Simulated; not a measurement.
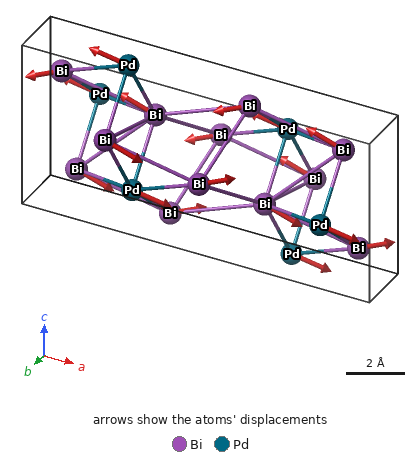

The lowest optical mode of a crystal of Bi2Pd, space group C2/m (No. 12), at the zone centre. The red arrows are the displacements of the atoms (eigenvector over the root of the mass), of arbitrary overall length and sign. A ball-and-stick model of the conventional cell (2 times the calculation's cell), seen from a free direction. Lengths and directions refer to the drawn axes.

Computed with DFT PBEsol, scalar-relativistic, plane waves, PAW. Settings: plane-wave cutoff 420 eV; k-point mesh 10 × 10 × 6; occupations fermi dirac; smearing width 0.15 eV; no spin polarisation.

The frequencies depend somewhat on the k-mesh and the smearing.

### Is the structure stable against all modes at this point?

Yes: this softest mode has a real frequency, and so have all others here. That speaks for this wave vector alone: the rest of the zone isn't judged here. This is the A_g mode at 50 cm⁻¹, the lowest optical level, Raman-active by symmetry. Atoms of one kind move against one another, with no net shift of any sublattice; the kinetic energy is shared as Bi 77 %, Pd 23 %.

Timing: the PBEsol phonon run behind this took 20 min (wall time) on 2 threads of Arm Neoverse V1, with a peak memory of 4.4 GiB. Launch command: `dft run input.yaml --threads 2 --pin off --max-ram 7168MiB --backend cpu --events-out ev --progress --plain --runs-dir out`. The host was shared, so the time is rough. The program was a development build.
